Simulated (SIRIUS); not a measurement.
## A series of single points on Pb

System: Pb (2 atoms in the cell).
Method: Kohn-Sham DFT of a periodic cell, PBEsol, dojo-sr-pbesol-0.4.1-standard, no spin polarisation (SIRIUS 7.12.0).

The 7 runs differ only in the geometry, by an even scaling of the cell at fixed fractional positions. The structure derives from a Materials Project entry.

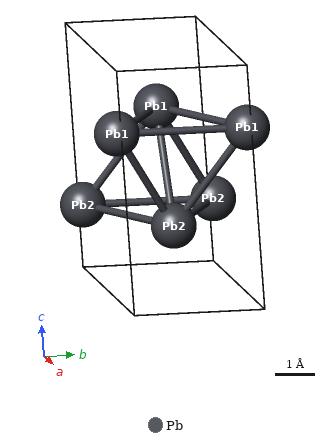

Figure 1. The structure of run 4 (ball-and-stick view of the cell 2 times as large as that of the calculation, set on its symmetry axes, seen slightly off an axis; atoms are numbered from 1 in the order of the input). An atom can appear more than once, as a periodic image.

**Input of run 4**
```
{
  "control": {
    "processing_unit": "cpu",
    "verbosity": 2,
    "num_bands_to_print": 22,
    "print_forces": true,
    "print_stress": true
  },
  "parameters": {
    "electronic_structure_method": "pseudopotential",
    "xc_functionals": ["XC_GGA_X_PBE_SOL", "XC_GGA_C_PBE_SOL"],
    "gk_cutoff": 7.5,
    "pw_cutoff": 15.0,
    "ngridk": [9, 9, 5],
    "shiftk": [0, 0, 0],
    "smearing": "fermi_dirac",
    "smearing_width": 0.0018374661,
    "num_bands": 22,
    "num_mag_dims": 0,
    "num_dft_iter": 100,
    "energy_tol": 1e-08,
    "density_tol": 1e-06
  },
  "iterative_solver": {
    "type": "davidson",
    "min_tolerance": 1e-10
  },
  "mixer": {
    "type": "anderson",
    "beta": 0.7,
    "max_history": 8
  },
  "settings": {
    "tol_ne": 1e-10,
    "pseudo_grid_cutoff": 6.5
  },
  "unit_cell": {
    "lattice_vectors": [
      [5.742134677937, -3.307625354866, 0.0],
      [5.742134677937, 3.307625354866, 0.0],
      [-3.997645011753, 0.0, 11.518305667394]
    ],
    "atom_coordinate_units": "lattice",
    "atom_types": ["Pb"],
    "atom_files": {
      "Pb": "Pb.json"
    },
    "atoms": {
      "Pb": [
        [0.90850841, 0.90850841, 0.7262922],
        [0.09149159, 0.09149159, 0.2737078]
      ]
    }
  }
}
```

Command:
```bash
upf_to_json Pb.upf
OMP_NUM_THREADS=4 sirius.scf --input=sirius.json --output=out.json --task=0
```

Run 3 differs from it as follows:
```diff
-      [5.742134677937, -3.307625354866, 0.0],
-      [5.742134677937, 3.307625354866, 0.0],
-      [-3.997645011753, 0.0, 11.518305667394]
+      [5.703595700105, -3.285425858066, 0.0],
+      [5.703595700105, 3.285425858066, 0.0],
+      [-3.970814371077, 0.0, 11.440999273133]
```

**Results, with one run withheld**

```tsv
run	volume per atom (Å³)	free energy per atom, from the lowest run given (meV)	pressure (GPa)
1	30.473	1.71	0.93
2	31.121	0.00	−0.07
3	31.769	?	?
4	32.418	7.63	−1.75
5	33.066	16.16	−2.45
6	33.714	27.34	−3.07
7	34.363	40.87	−3.62
```

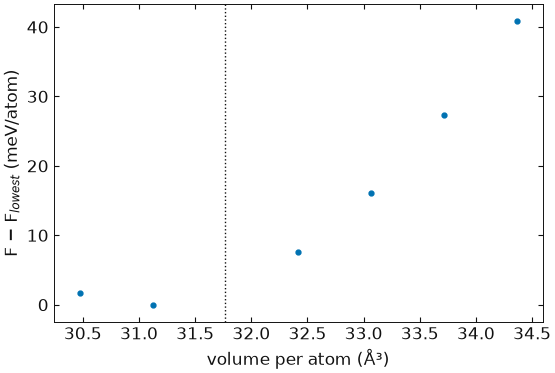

Figure 2. Free energy per atom of the runs given; the dotted line marks run 3.

Estimate the energy of run 3 from the others.

A cubic polynomial in V^(−2/3) (the Birch–Murnaghan form), fitted to the 6 runs given, misses them by at most 0.01 meV per atom. With x = V^(−2/3) − 0.09824 Å⁻², it reads F = 8.2884 − 5624.5 x + 9.3958e+05 x² + 4.3213e+06 x³ (meV per atom). At run 3 it gives 2.11 meV per atom, and the run itself gives 2.12. The slope of the fit gives a pressure −dF/dV of −0.96 GPa there, and the run prints −0.97 GPa. The fit has its minimum at 31.074 Å³ per atom, where V d²F/dV² gives 45.9 GPa. Cell shape and fractional positions are held, so this is the stiffness under even scaling; the relaxed bulk modulus wasn't computed.

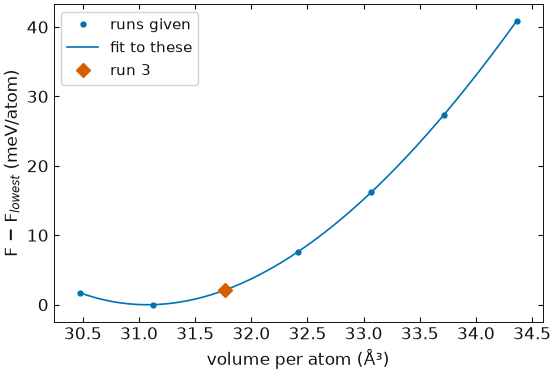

Figure 3. The fit and the withheld run.

**Some lines of the output (run 3)**
```
[...]
[find] Total energy                   :    -140.53395832 (Ha),    -281.06791664 (Ry)
[find] Free energy (E-TS)             :    -140.53424566 (Ha),    -281.06849133 (Ry)
[find] Efermi                         :       0.38445708
[find] Total energy                   :    -140.53395848 (Ha),    -281.06791696 (Ry)
[find] Free energy (E-TS)             :    -140.53424584 (Ha),    -281.06849167 (Ry)
[find] Efermi                         :       0.38445905
[find] Total energy                   :    -140.53395855 (Ha),    -281.06791710 (Ry)
[find] Free energy (E-TS)             :    -140.53424588 (Ha),    -281.06849177 (Ry)
[find] Efermi                         :       0.38445553
[find] Free energy (E-TS)             :    -140.53424589 (Ha),    -281.06849178 (Ry)
[find] Efermi                         :       0.38445716
[find] Free energy (E-TS)             :    -140.53424589 (Ha),    -281.06849179 (Ry)
[find] Efermi                         :       0.38445733
[find] Efermi                         :       0.38445731
```

Notes: Spin–orbit coupling is left out, which matters for Pb.

Cost: 7 timed runs behind this (PBEsol single point; inputs of 2 atoms) took 33 to 38 s of wall time each (median 35 s), on 4 threads of Intel Xeon 6975P-C (Granite Rapids). The hosts were shared with other jobs, which can slow a run.
